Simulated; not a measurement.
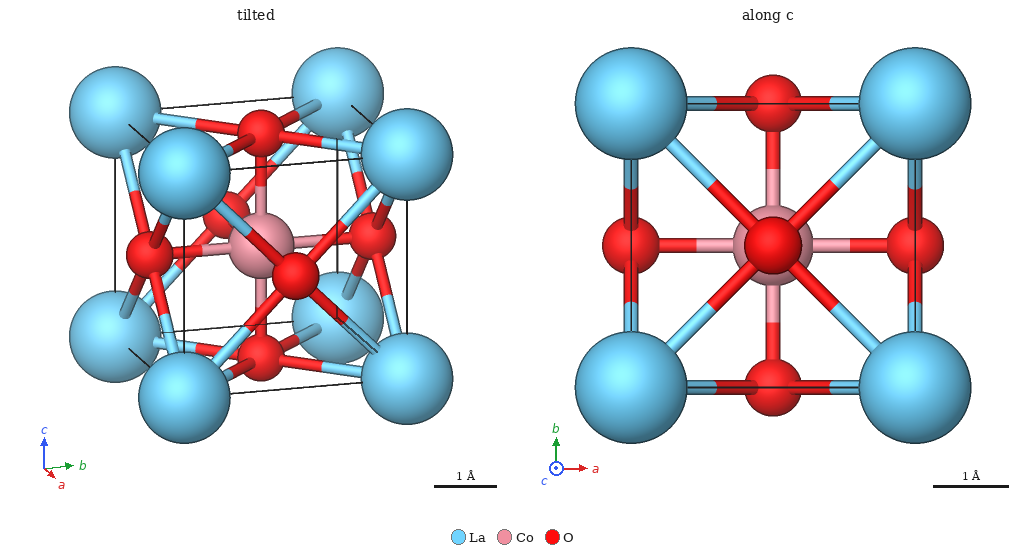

Ball-and-stick representation of a periodic structure, projected slightly off an axis and along the c axis. The conventional unit cell is outlined; an atom on or near a face, edge or corner is repeated at each equivalent position. Cell: a = 3.81 Å, b = 3.81 Å, c = 3.81 Å, α = 90.00°, β = 90.00°, γ = 90.00°.

The structure is a structure as deposited in the Crystallography Open Database, scaled to 99.4 % of the listed volume; no relaxation was done. The program was used for an electronic-structure calculation on it.

### Describe the crystal.

This is LaCoO₃. It belongs to space group Pm-3m (No. 221) and has a primitive cubic lattice. Prototype: cubic perovskite. Content of the cell: 1 La, 1 Co, 3 O (Z = 1). The La atoms are each bonded to twelve O in a cuboctahedral arrangement at about 2.7 Å. About every Co there are six O in an octahedral arrangement at about 1.9 Å. The coordination shell of O holds four La and two Co in a distorted octahedral arrangement (about 2.7 Å to La, 1.9 Å to Co). The bonds build a three-dimensional framework.

Run with DFT, PAW plane waves, PBE+U and these settings: an energy cutoff of 420 eV, k-points about 0.33 Å⁻¹ apart, Fermi-Dirac smearing of 0.1 eV, U_eff = 6.27 eV on Co d, collinear spins.

### Which atoms carry magnetic moments in this run, and how do they order?

The state reached is ferromagnetic. Sizes: Co 2.1 μB; net moment 4.0 μB in the run's cell of 10 atoms.

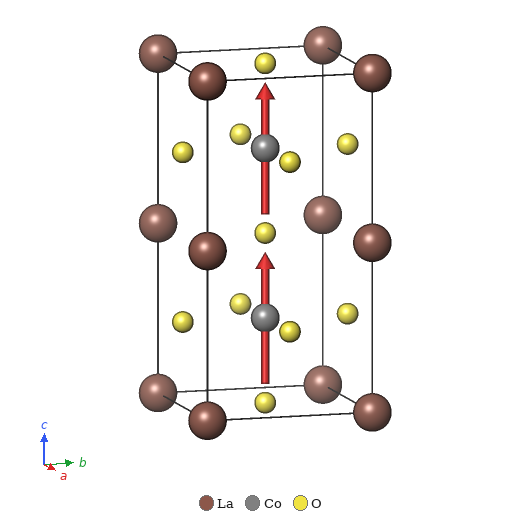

Site moments above 0.25 μB as arrows, small induced ones on non-metal atoms left out (red along the largest or up, blue against, purple across). The run's cell of 10 atoms is drawn, so axes and origin can differ from the first picture.

### What is the electronic character?

No gap: in this calculation bands cross the Fermi level.

### How charged are the atoms, by the Bader scheme?

La +2.09 e; Co +1.50 e; O -1.20 e.

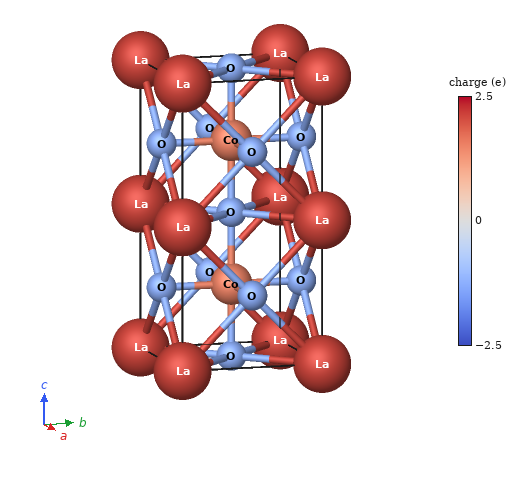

The atoms coloured by those charges. The run's cell of 10 atoms is drawn, so axes and origin can differ from the first picture.

### Are forces and stress small enough to call this relaxed?

No. The largest force is 0.05 eV/Å, on La. The pressure is 13.0 GPa, so the cell would expand.

Timing: the run behind this (10 atoms in its input) took 64 s of wall time on 2 threads (processor not recorded). The program was a development build.
